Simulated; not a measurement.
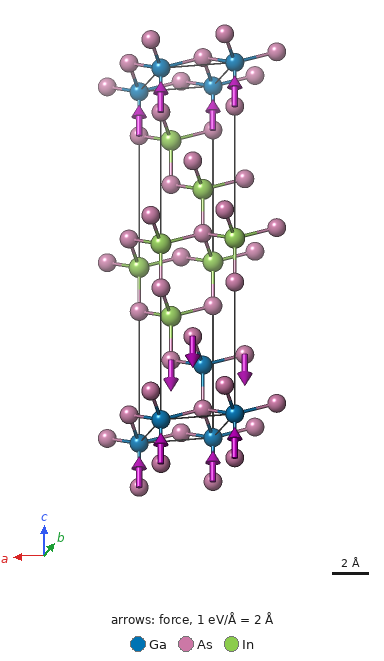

Starting geometry of solid In₂GaAs₃ (set up in P3m1) with the computed forces as purple arrows. The picture is a ball-and-stick view of the cell of the calculation, seen from a free direction.

Case: superlattice of 2 and 4 planes along [1 1 1].

Computed with an electronic-structure code, DFT PBE, scalar-relativistic, plane waves, PAW.

The input:
```yaml
crystal:
  lattice:
    - [4.2709436509, 0.0, 0.0]
    - [-2.1354718254, 3.6987456998, 0.0]
    - [0.0, 0.0, 20.9232653296]
  atoms:
    - { symbol: Ga, position: [0.0, 0.0, 0.0] }
    - { symbol: As, position: [0.6666666667, 0.3333333333, 0.2083333333] }
    - { symbol: As, position: [0.3333333333, 0.6666666667, 0.0416666667] }
    - { symbol: Ga, position: [0.3333333333, 0.6666666667, 0.1666666667] }
    - { symbol: In, position: [0.6666666667, 0.3333333333, 0.3333333333] }
    - { symbol: As, position: [0.0, 0.0, 0.375] }
    - { symbol: In, position: [1.0, 0.0, 0.5] }
    - { symbol: As, position: [0.6666666667, 0.3333333333, 0.7083333333] }
    - { symbol: As, position: [0.3333333333, 0.6666666667, 0.5416666667] }
    - { symbol: In, position: [0.3333333333, 0.6666666667, 0.6666666667] }
    - { symbol: In, position: [0.6666666667, 0.3333333333, 0.8333333333] }
    - { symbol: As, position: [0.0, 0.0, 0.875] }
basis:
  ecutwfc: 420
kpoints:
  mp_grid: { grid: [12, 12, 2] }
hamiltonian:
  xc: pbe
scf:
  occupations: { method: gaussian, width: 0.1 }
output:
  forces: true
  stress: true
  eigenvalues: true
  populations: true
relax:
  adjacent_minimum: "off"
  f_tol: 0.01
  max_steps: 45
  cell: { stress_tol: 0.05 }
```

Command:
```bash
dft run input.yaml --threads 2 --pin off --max-ram 5120MiB --backend cpu --events-out ev --progress --plain --runs-dir out
```

### Is this structure relaxed? If not, where do the atoms go?

It isn't relaxed: the largest force vector, on As2, is 0.94 eV/Å. The final displacements follow the starting forces only in part (cosine between the two patterns 0.74). The energy falls by 21.4 meV per atom in 4 accepted moves (5 points after the start). The largest force component goes from 0.94 to 0.0018 eV/Å. The pressure goes from 0.63 to 0.00 GPa. The SCF was repeated once at an unchanged geometry on a basis and grid sized afresh for the cell, which shifted the energy by less than 0.05 meV per atom at most. The atom that moves furthest relative to the cell is As12 (0.25 Å along +c). By element the largest moves are As 0.25 Å, In 0.19 Å, Ga 0.13 Å. The drawn cell changes as follows: a = b 4.271 → 4.272 Å (0.0 %), c 20.923 → 20.987 Å (+0.3 %); the volume changes by +0.4 %. Near-neighbour distances that change, for instance: Ga1–As12 2.615 → 2.489 Å, As3–Ga4 2.615 → 2.497 Å, As2–In5 2.615 → 2.680 Å, As6–In7 2.615 → 2.667 Å. Bond angles that change, for instance: Ga1–As3–Ga4 109.5° → 107.1°, As3–Ga1–As12 109.5° → 107.1°, Ga4–As2–In5 109.5° → 107.1°. The space group stays P3m1 (No. 156). The run took 6.8 min on 2 threads of Intel(R) Xeon(R) Platinum 8488C (Sapphire Rapids) (shared host), peak memory 1.4 GiB.
